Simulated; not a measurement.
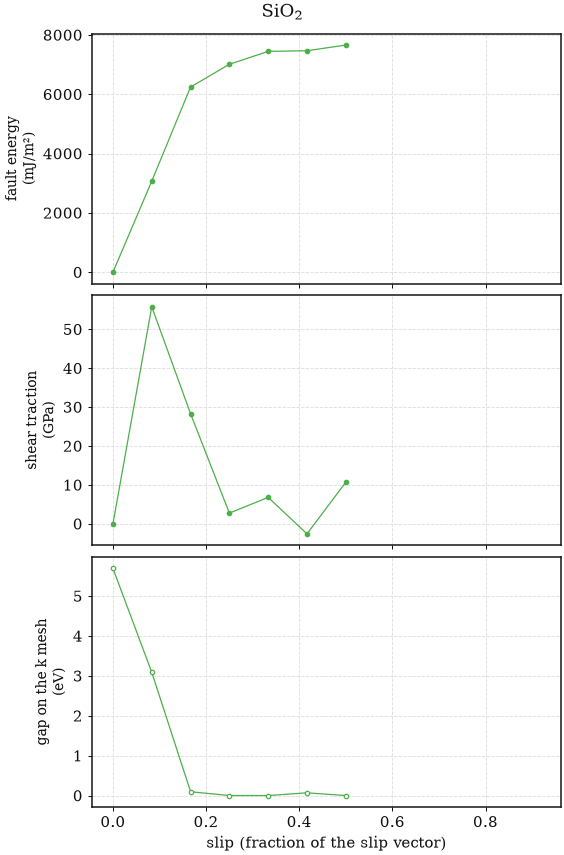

The plot gives the computed fault energy, shear traction and gap on the k mesh against slip for SiO₂, space group P3_121 (No. 152).

Starting cell:
```xyz
18
Lattice="0.0000 5.0181 0.0000 -4.3460 2.5090 -0.0001 0.0002 0.0000 11.0147" Properties=species:S:1:pos:R:3 pbc="T T T"
Si   -2.2760    1.3147    8.2608
Si   -2.2762    1.3147    2.7534
Si    0.0002    2.3902   10.0966
Si    0.0001    2.3902    4.5893
Si   -2.0697    3.8238    0.9177
Si   -2.0696    3.8238    6.4250
O    -0.6874    3.3358    0.2154
O    -0.6873    3.3358    5.7228
O    -3.2321    3.9460   10.7988
O    -3.2322    3.9460    5.2915
O    -1.1134    1.4369    9.3943
O    -1.1136    1.4369    3.8869
O    -2.5448    2.7560    7.5588
O    -2.5449    2.7560    2.0515
O    -3.6584    5.8448    8.9630
O    -3.6585    5.8448    3.4557
O    -1.8010    5.2651    1.6196
O    -1.8009    5.2651    7.1270
```

Computed with an electronic-structure code: rigid slide of a crystal across a plane by tilting cell vector c, one fault a cell, unrelaxed, by plane-wave density functional theory with PAW datasets, free energies less that of the undisturbed cell; scalar-relativistic. Level: PBE, no spin polarisation.

- wave cutoff: 420 eV
- k mesh: 5×5×2
- occupations: Gaussian
- smearing width: 0.05 eV
- k shift: (0, 0, 0) (mesh steps)
- start: relaxed
- height of the cut: 0 (fraction of cell vector c)
- slip vector: (1, 1) (multiples of cell vectors a and b)

The points at slip 0.5833, 0.8333 and 0.9167 are left out of the plot. What values does the calculation give there?

```tsv
slip (fraction of the slip vector)	fault energy (mJ/m²)	shear traction (GPa)	gap on the k mesh (eV)
0.5833	8888.1	29	0.290
0.8333	15619.6	24	1.974
0.9167	7141.8	-193	3.118
```

Keep in mind: atoms far too close at some points of the scan; gap closes along the scan on a mesh chosen for the insulator; odd k mesh can miss points on the zone edge.

Timing: 10 of the runs behind this (PBE single point; inputs of 18 atoms) took 7.3 to 12 s of wall time each (median 9.9 s), on 2 threads of Intel Xeon 6975P-C (Granite Rapids). Launch command: `dft run input.yaml --threads 2 --pin off --max-ram 5120MiB --backend cpu --events-out ev --progress --plain --runs-dir out`. The hosts were shared, so the times are rough. The program was a development build.
